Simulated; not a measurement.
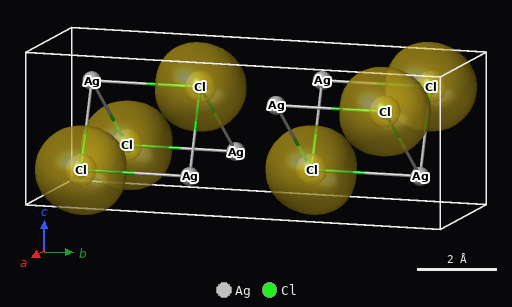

The picture shows: AgCl. Isosurface of the electron localisation function at 0.7 (yellow), seen slightly off an axis. Only the valence region is drawn (cores and ρ < 0.01 e/Å³ removed). Sticks mark near contacts.

Space group Cmcm; a cell that goes back to a database of computed crystals (as listed there, or changed since), not necessarily the ambient phase; started from the database structure prototype, which need not be the ambient phase.

Level of theory: DFT, r2SCAN, plane waves, PAW.

Core electrons are frozen (PAW), and the valence fields are smoothed inside the atomic spheres.

Q: Identify the bonds, lone pairs and shells in this picture.

A: At this value the surface marks out four regions wrapped around Cl (the valence shell of each), counted in one cell of 8 atoms. Any copies at cell faces, edges or corners count once. Along the contacts the grid gives the following. Ag–Cl (2.73 Å): the ELF peaks at about 0.85 in the valence shell of Cl, 0.8 Å from its nucleus, and drops to about 0.10 between the two atoms; no shared electron pair shows on this line. Ag–Cl (2.91 Å): the ELF is about 0.10 at the midpoint; no localised pair shows between them.

Q: Does the calculation give a band gap?

A: It is gapped, with a Kohn–Sham gap of 1.0 eV on the k-point mesh, an upper bound to the gap of this method.

Run time: the r2SCAN relaxation behind this (4 atoms in its input) needed 48 s (wall time) on 2 threads of Arm Neoverse V2, with a peak memory of 0.73 GiB. Launch command: `dft run input.yaml --threads 2 --pin off --max-ram 2211MiB --backend cpu --events-out ev --progress --plain --runs-dir out`. The host was shared with other jobs. The program was a development build.
